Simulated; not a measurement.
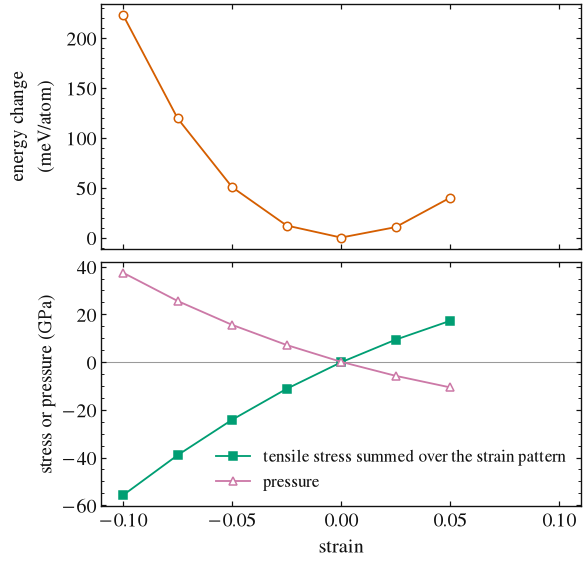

The figure shows the energy change, tensile stress summed over the strain pattern and pressure against strain for Rh, space group Fm-3m (No. 225).

Structure:
```yaml
crystal:
  lattice:
    - [0.00000, 1.91497, 1.91497]
    - [1.91497, 0.00000, 1.91497]
    - [1.91497, 1.91497, 0.00000]
  atoms:
    - { symbol: Rh, position: [0.00000, 0.00000, 0.00000] }
```

Calculation: homogeneous strain of a crystal along one Voigt pattern with engineering shear, fractional coordinates fixed, by plane-wave density functional theory with PAW datasets, free energies less that of the undisturbed cell, pressure positive in compression; scalar-relativistic. Level: PBE, no spin polarisation.

```
       setting                                                          value
   wave cutoff                                                         420 eV
        k mesh                                                       26×26×26
   occupations                                                       Gaussian
smearing width                                                        0.15 eV
       k shift                                         (0, 0, 0) (mesh steps)
         start                                                        relaxed
strain pattern  (0, 1, 0, 0, 0, 0) (xx yy zz yz xz xy with engineering shear)
```

The points at strain 0.0750, 0.0875 and 0.1000 are left out of the plot. What values does the calculation give there?

| strain | energy change (meV/atom) | tensile stress summed over the strain pattern (GPa) | pressure (GPa) |
| --- | --- | --- | --- |
| 0.0750 | 85 | 23.7 | −14.6 |
| 0.0875 | 113 | 26.5 | −16.3 |
| 0.1000 | 143 | 28.9 | −17.8 |

Timing: 10 of the runs behind this (PBE single point) took 2.2 to 20 s of wall time each (median 14 s), on 1 to 2 threads of Arm Neoverse V1 or Intel Xeon at 2.7 GHz. Launch command of the longest: `dft run input.yaml --threads 1 --pin off --max-ram 2560MiB --backend cpu --events-out ev --progress --plain --runs-dir out`. The hosts were shared, and the program was a development build.
